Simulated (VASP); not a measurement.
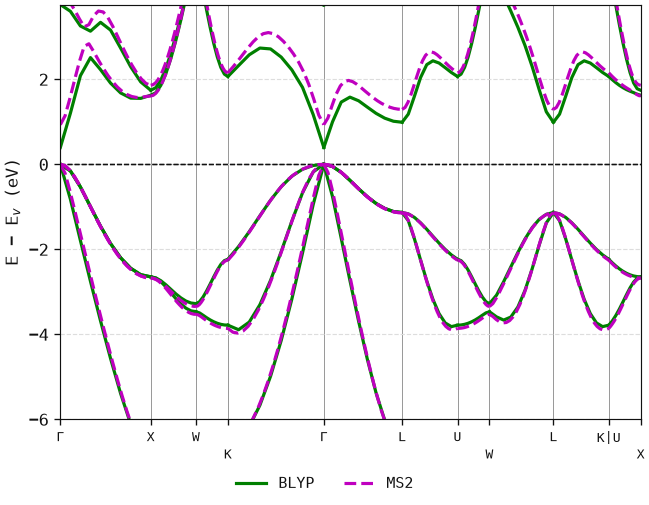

Band structures of zincblende GaAs, space group F-43m, 2 atoms in the primitive cell (cubic a = 5.654 Å), by two methods on the same cell. Each is counted from its own valence-band top.

Question: How do the methods compare?

Answer: BLYP gives a gap of 0.40 eV along the path and MS2 gives a gap of 0.93 eV along the path.

Settings. BLYP: VASP PAW PBE potentials, release 64 (As, Ga_d), no spin polarisation, no spin-orbit coupling, 8×8×8 k mesh, 520 eV cutoff, Fermi-Dirac smearing of 0.05 eV (VASP 6.6.1). MS2: VASP PAW PBE potentials, release 64 (As, Ga_d), no spin polarisation, no spin-orbit coupling, 8×8×8 k mesh, 520 eV cutoff, Fermi-Dirac smearing of 0.05 eV (VASP 6.6.1).

The PAW data sets were made with another functional. Spin-orbit coupling is left out, which matters for As. LDA, GGA and most meta-GGA functionals understate gaps.

Time and hardware: of two timed runs behind this (inputs of 2 atoms), the shorter took 46 s of wall time and the longer 2.7 min, on one MPI rank of AMD EPYC 7R13 (Zen 3) or Intel Xeon 6975P-C (Granite Rapids). The hosts were shared, so the times are rough.
